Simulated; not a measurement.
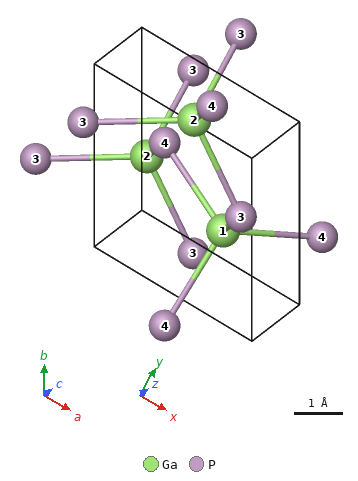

Solid GaP (P6_3mc): the cell is strained equally along x and y and separately along z, with the atoms kept at their fractional coordinates. x, y and z are the Cartesian axes of the input. The picture shows the reference cell. Style: ball-and-stick. Shown: the cell of the calculation, along the c axis, with a slight tilt.

All numbers below come from DFT LDA, scalar-relativistic, plane waves, PAW. Settings: plane-wave cutoff 420 eV; k-point mesh 12 × 12 × 4; occupations gaussian; smearing width 0.05 eV; no spin polarisation. Energies (free energies at the smearing named) are counted from the cell as listed in its source, which wasn't relaxed.

```
Ga P
1.0
     3.84172    0.00000    0.00000
    -1.92086    3.32703    0.00000
     0.00000    0.00000    6.33293
Ga P
2 2
Cartesian
  1.9209 1.1090 3.1668
  0.0000 2.2180 0.0003
  1.9209 1.1090 5.5346
  0.0000 2.2180 2.3682
```

Predict the energy profile on a grid with rows −0.080, −0.040, 0.000, 0.040, 0.080 and columns −0.080, −0.040, 0.000, 0.040, 0.080 (strain along x and y; strain along z).

Rows: strain along x and y; columns: strain along z; values in meV/atom.

```csv
,−0.080,−0.040,0.000,0.040,0.080
−0.080,302,206,173,183,222
−0.040,122,41,22,45,96
0.000,80,10,0,32,91
0.040,132,69,67,104,168
0.080,245,190,192,233,300
```

In pairs of (strain along x and y; strain along z): the lowest computed point lies at (0.000, 0.000) (0 meV/atom), the highest at (−0.080, −0.080) (302 meV/atom). The valley is tilted: raising the in-plane strain is made harder by raising the strain along z. Over the ranges scanned the energy rises more along the first axis, the in-plane strain. The pressure runs from −12.9 GPa at (0.080, 0.080) to 31.3 GPa at (−0.080, −0.080). The band gap on the mesh, 1.20 eV in the reference, closes at 3 of the 25 computed points.

Timing: 25 of the runs behind this (LDA single point; inputs of 4 atoms) needed 10 to 24 s of wall time each (median 17 s), on one thread of Intel Xeon at 2.5 GHz (Skylake/Cascade Lake). Launch command: `dft run input.yaml --threads 1 --pin off --max-ram 2560MiB --backend cpu --events-out ev --progress --plain --runs-dir out`. The hosts were shared, so the times are rough. The program was a development build.
